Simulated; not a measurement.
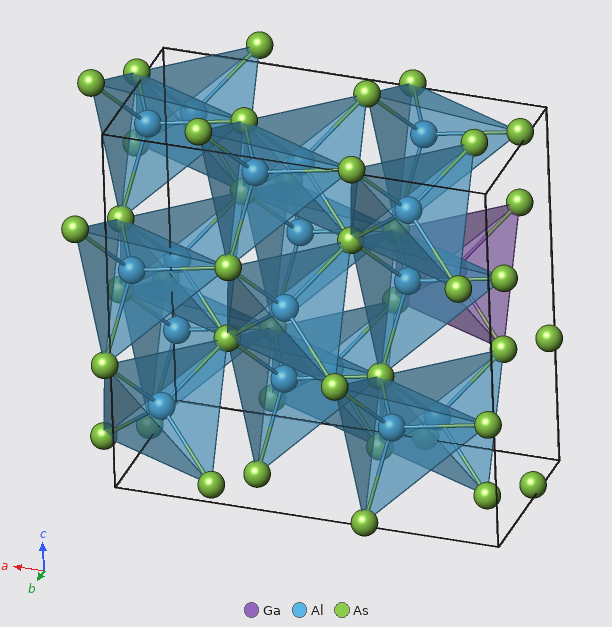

A polyhedral rendering, viewed from a general direction. Thin lines show the simulation cell, with boundary atoms drawn in all their periodic places. Some neighbours outside the box are added.

Caption:

The stoichiometry is Al17GaAs18. It belongs to space group R3m (No. 160) and has a rhombohedral (trigonal R) lattice. Cell content: 17 Al, 1 Ga, 18 As, that is 1 formula unit. The polyhedra are AlAs4 tetrahedra and GaAs4 tetrahedra; they share corners. The coordination shell of Ga holds four As in a tetrahedral arrangement. Each Al atom is coordinated by four As in a tetrahedral arrangement. The coordination, counted out to bonding distance, is As 4. The bonds build a three-dimensional framework.

Provenance: a structure listed in the Materials Project, repeated into a supercell with a point defect put in. The atoms were relaxed in a fixed cell with DFT PBE, scalar-relativistic, plane waves, PAW.

Time and hardware: the PBE relaxation behind this (36 atoms in its input) took 95 s of wall time on 4 threads of Intel Xeon 6975P-C (Granite Rapids), with a peak memory of 3.6 GiB. The host was shared, and the program was a development build.
